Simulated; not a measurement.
A series of calculations on GaP

Part 1: A change

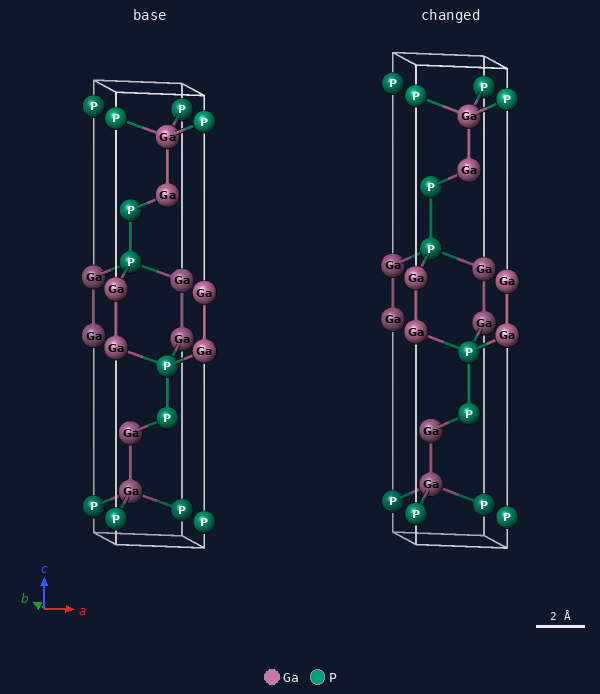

Left: a symmetric starting cell of GaP. Right: the same structure after one change, at the same scale. Style: ball-and-stick. Shown: the conventional cell (3 times the calculation's cell), slightly off an axis. Lengths and directions refer to the drawn axes.

The calculation used DFT PBEsol, scalar-relativistic, plane waves, PAW. Set-up: plane-wave cutoff 420 eV; k-point mesh 9 × 9 × 9; occupations gaussian; smearing width 0.02 eV; no spin polarisation.

Question: Which change leads from the left to the right?

Answer: The cell is strained by +6.0 % along c and +3.0 % across it (volume +12.5 %) and atoms are displaced by up to 0.18 Å (root mean square over those that move 0.16 Å) relative to the cell. No relaxation follows. The starting cell wasn't computed here and needn't be at equilibrium, so the pressure needn't be due to the change alone.

Question: How do the computed properties respond?

Answer: The pressure is −7.9 GPa (not all of it need come from the change, since the unchanged cell can be under pressure at this level too). The principal stresses (compression positive) are −7.7 GPa along c and −8.0 GPa across it. The largest forces, 2.5 eV/Å, act on 2 Ga atoms of the calculation's cell. The forces mostly point back along the displacements (cosine −0.93). Among the bonded contacts that change: P–P 2.214 → 2.629 Å, Ga–Ga 2.494 → 2.293 Å, Ga–P 2.403 → 2.498 Å. The space group stays R-3m (No. 166).

Part 2: A change

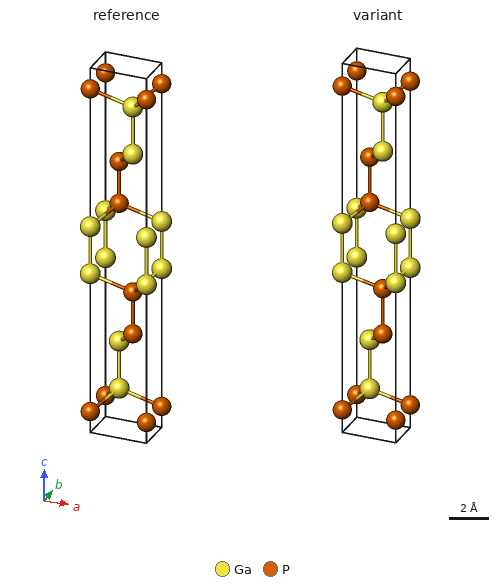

Left: a symmetric starting cell of GaP. Right: the same structure after one change, at the same scale. A ball-and-stick model of the conventional cell (3 times the calculation's cell), seen slightly off an axis. Lengths and directions refer to the drawn axes.

Theory: DFT PBEsol, scalar-relativistic, plane waves, PAW. Settings: plane-wave cutoff 420 eV; k-point mesh 9 × 9 × 9; occupations gaussian; smearing width 0.02 eV; no spin polarisation.

What distinguishes the right structure from the left one?

The cell is strained by +1.2 % along c and −4.8 % across it (volume −8.2 %) and atoms are displaced by up to 0.08 Å (root mean square over those that move 0.06 Å) relative to the cell. No relaxation follows. The starting cell wasn't computed here and needn't be at equilibrium, so the pressure needn't be due to the change alone.

And its effect?

The pressure is 5.3 GPa (not all of it need come from the change, since the unchanged cell can be under pressure at this level too). The principal stresses (compression positive) are −6.0 GPa along c and 11.0 GPa across it. The largest forces, 1.8 eV/Å, act on 2 P atoms of the calculation's cell. The forces point straight back along the displacements (cosine −0.98). Near-neighbour distances before and after: P–P 2.214 → 2.396 Å, Ga–P 2.403 → 2.267 Å, Ga–Ga 2.494 → 2.598 Å. The space group stays R-3m (No. 166).

Part 3: Distortion

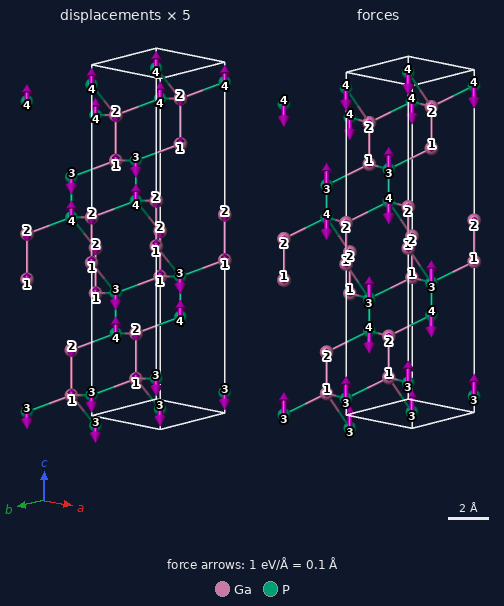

Left: a symmetric starting cell of GaP, with purple arrows for the displacements applied to it (without the part that the change of the cell carries along). Right: the displaced structure with the computed forces. Besides, the cell is strained by −2.3 % along c and −3.8 % across it (volume −9.6 %). Style: ball-and-stick. Shown: the conventional cell (3 times the calculation's cell), repeated 1 × 2 × 1 with one cell outlined, from a free direction. Lengths and directions refer to the drawn axes.

Computed with DFT PBEsol, scalar-relativistic, plane waves, PAW. (plane-wave cutoff 420 eV; k-point mesh 9 × 9 × 9; occupations gaussian; smearing width 0.02 eV; no spin polarisation)

Describe the distortion and the response.

Atoms are displaced by up to 0.19 Å (root mean square over those that move 0.15 Å) relative to the cell: Ga2 0.08 Å along −c, P4 0.19 Å along +c. No relaxation follows. The starting cell wasn't computed here and needn't be at equilibrium, so the pressure needn't be due to the change alone. The pressure is 15.3 GPa (not all of it need come from the change, since the unchanged cell can be under pressure at this level too). The principal stresses (compression positive) are 46.6 GPa along c and −0.4 GPa across it. The largest forces, 12 eV/Å, act on P3 and P4; on P3 it points along +c. The forces point straight back along the displacements (cosine −0.97). Near-neighbour distances before and after: P–P 2.214 → 1.780 Å, Ga–Ga 2.494 → 2.277 Å, Ga–P 2.403 → 2.428 Å. The space group stays R-3m (No. 166).

Part 4: Distortion

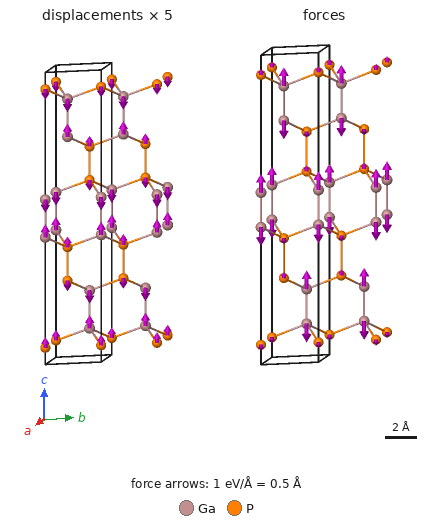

Left: a symmetric starting cell of GaP, with purple arrows for the displacements applied to it (without the part that the change of the cell carries along). Right: the displaced structure with the computed forces. Besides, the cell is strained by +6.0 % along c and +3.0 % across it (volume +12.5 %). A ball-and-stick model of the conventional cell (3 times the calculation's cell), repeated 1 × 2 × 1 with one cell outlined, seen slightly off an axis. Lengths and directions refer to the drawn axes.

Level of theory: DFT PBEsol, scalar-relativistic, plane waves, PAW. Settings: plane-wave cutoff 420 eV; k-point mesh 9 × 9 × 9; occupations gaussian; smearing width 0.02 eV; no spin polarisation.

> Describe the distortion and the response.

Atoms are displaced by up to 0.18 Å (root mean square over those that move 0.16 Å) relative to the cell. No relaxation follows. The starting cell wasn't computed here and needn't be at equilibrium, so the pressure needn't be due to the change alone. The pressure is −7.9 GPa (not all of it need come from the change, since the unchanged cell can be under pressure at this level too). The principal stresses (compression positive) are −7.7 GPa along c and −8.0 GPa across it. The largest forces, 2.5 eV/Å, act on 2 Ga atoms of the calculation's cell. The forces mostly point back along the displacements (cosine −0.93). Some distances before and after: P–P 2.214 → 2.629 Å, Ga–Ga 2.494 → 2.293 Å, Ga–P 2.403 → 2.498 Å. The space group stays R-3m (No. 166).

Cost: 3 timed runs behind this (PBEsol single point; inputs of 4 atoms) needed 4.5 to 5 s of wall time each, on one thread (processor not recorded). Launch command: `dft run input.yaml --threads 1 --pin off --max-ram 1331MiB --backend cpu --events-out ev --progress --plain --runs-dir out`. The program was a development build.
